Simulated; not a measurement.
System: TiB17N18 (cell charge −1, with a compensating background) (cell with a defect).

The calculation's input:

```
crystal:
  lattice:
    - [3.7682717313, -6.5268380953, 0.0]
    - [-7.5365434625, 0.0, 0.0]
    - [0.0, 0.0, -8.3431560662]
  atoms:
    - { symbol: Ti, position: [0.4496374864, 0.5431813068, 0.925443143], spin: 2.0 }
    - { symbol: B, position: [0.1209725066, 0.5365383464, 0.7660097241] }
    - { symbol: B, position: [0.791771344, 0.5368871966, 0.7680404621] }
    - { symbol: B, position: [0.4605545792, 0.2057493782, 0.7682068254] }
    - { symbol: B, position: [0.1205415037, 0.2026556053, 0.7657608591] }
    - { symbol: B, position: [0.7914635395, 0.2059815542, 0.7388065083] }
    - { symbol: B, position: [0.4607261758, 0.8764128096, 0.7645843997] }
    - { symbol: B, position: [0.1253326177, 0.8722289065, 0.7628111706] }
    - { symbol: B, position: [0.7950680496, 0.8770164269, 0.7641621402] }
    - { symbol: B, position: [0.5436967239, 0.4593596644, 0.2089713023] }
    - { symbol: B, position: [0.2058156424, 0.4599094639, 0.2225756174] }
    - { symbol: B, position: [0.8751890056, 0.4609967487, 0.2278419306] }
    - { symbol: B, position: [0.5419899928, 0.127808407, 0.2277572283] }
    - { symbol: B, position: [0.2087594986, 0.1270051632, 0.2291033198] }
    - { symbol: B, position: [0.8750749217, 0.1279223835, 0.2296137306] }
    - { symbol: B, position: [0.5430613438, 0.7971725252, 0.2221829623] }
    - { symbol: B, position: [0.2084808353, 0.7945034198, 0.2299554049] }
    - { symbol: B, position: [0.8760123668, 0.7942353267, 0.2289190118] }
    - { symbol: "N", position: [0.4302159371, 0.5726973894, 0.203709536] }
    - { symbol: "N", position: [0.0975950341, 0.5722192098, 0.2287632401] }
    - { symbol: "N", position: [0.7655943981, 0.572861033, 0.2235361343] }
    - { symbol: "N", position: [0.4301397924, 0.2374311678, 0.2235524805] }
    - { symbol: "N", position: [0.0975060004, 0.2387193263, 0.2285231746] }
    - { symbol: "N", position: [0.7642092066, 0.238756691, 0.2280702303] }
    - { symbol: "N", position: [0.4307721507, 0.9054006804, 0.2286470339] }
    - { symbol: "N", position: [0.0976798295, 0.9053261185, 0.2326385506] }
    - { symbol: "N", position: [0.7642332764, 0.9054488853, 0.2281170071] }
    - { symbol: "N", position: [0.576409608, 0.419706001, 0.7996229536] }
    - { symbol: "N", position: [0.220383069, 0.4178552265, 0.8012754767] }
    - { symbol: "N", position: [0.9022532206, 0.4282375413, 0.7412191553] }
    - { symbol: "N", position: [0.5691748571, 0.0953216204, 0.740923417] }
    - { symbol: "N", position: [0.2360774807, 0.0946107145, 0.7677118715] }
    - { symbol: "N", position: [0.9030691372, 0.0947810908, 0.7370217285] }
    - { symbol: "N", position: [0.5832820843, 0.7844756933, 0.7954078597] }
    - { symbol: "N", position: [0.236689159, 0.7607090448, 0.7667100359] }
    - { symbol: "N", position: [0.9029239973, 0.7613909465, 0.7670670418] }
  host:
    lattice:
      - [2.5121811542, 0.0, 0.0]
      - [-1.2560905771, 2.1756126984, 0.0]
      - [0.0, 0.0, 8.3431560662]
    atoms:
      - { symbol: B, position: [0.3333333333, 0.6666666667, 0.25] }
      - { symbol: B, position: [0.6666666667, 0.3333333333, 0.75] }
      - { symbol: "N", position: [0.3333333333, 0.6666666667, 0.75] }
      - { symbol: "N", position: [0.6666666667, 0.3333333333, 0.25] }
total_charge: -1
basis:
  ecutwfc: 420
  xc_grid: 2
kpoints:
  mp_grid: { grid: [2, 2, 2], shift: [0.0, 0.0, 0.0] }
hamiltonian:
  xc: pbe
scf:
  occupations: { method: gaussian, width: 0.01 }
output:
  forces: true
  stress: false
  eigenvalues: true
  populations: true
  charged_corrections:
    defect_position: [0.44444444, 0.55555556, 0.75]
    epsilon: [[5.4678, 0.0, 0.0], [0.0, 5.4678, 0.0], [0.0, 0.0, 2.1413]]
  write_density: true
  write_potential: true
  elf: true
  volumetric_format: npy
magnetization:
  spin_polarized: true
relax:
  adjacent_minimum: "off"
  f_tol: 0.025
  max_steps: 45
```

Command:

```sh
dft run input.yaml --threads 4 --pin off --max-ram 10240MiB --backend cpu --events-out ev --progress --plain --runs-dir out
```

The fields are those of the run's last geometry, not of the input's.

Spin-polarised.

Theory: DFT PBE, scalar-relativistic, plane waves, PAW.

> What can the converged valence pseudo-density, electron localisation function and spin density tell about the bonding?

B–N (1.45 Å): ρ is about 1.8 e/Å³ halfway; the ELF peaks at about 0.95 between the atoms; a shared but strongly polarised pair.
B–N (1.46 Å): the density is about 1.8 e/Å³ at the midpoint; the ELF peaks at about 0.95 between the atoms; a shared but strongly polarised pair.
The spin density sits on Ti: +0.7 μB in one cell of 36 atoms: with much of the spin spread outside that site. The cell of the calculation (36 atoms) carries 2.0 μB of net spin moment.

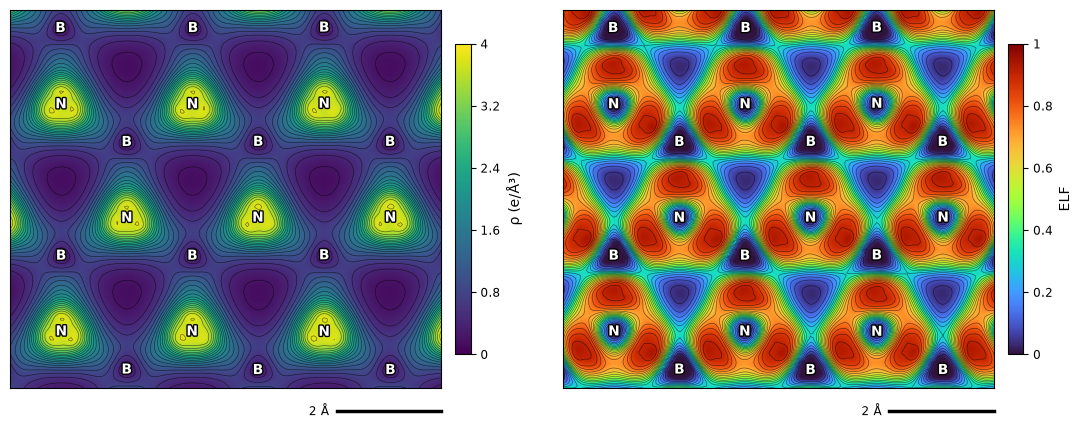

Computed valence pseudo-density and electron localisation function on the (001) plane of the calculation cell, in this order. 

The PBE relaxation behind this (36 atoms in its input) took 2 min of wall time on 4 threads of Arm Neoverse V2, with a peak memory of 1.7 GiB. The machine was shared, and the program was a development build.
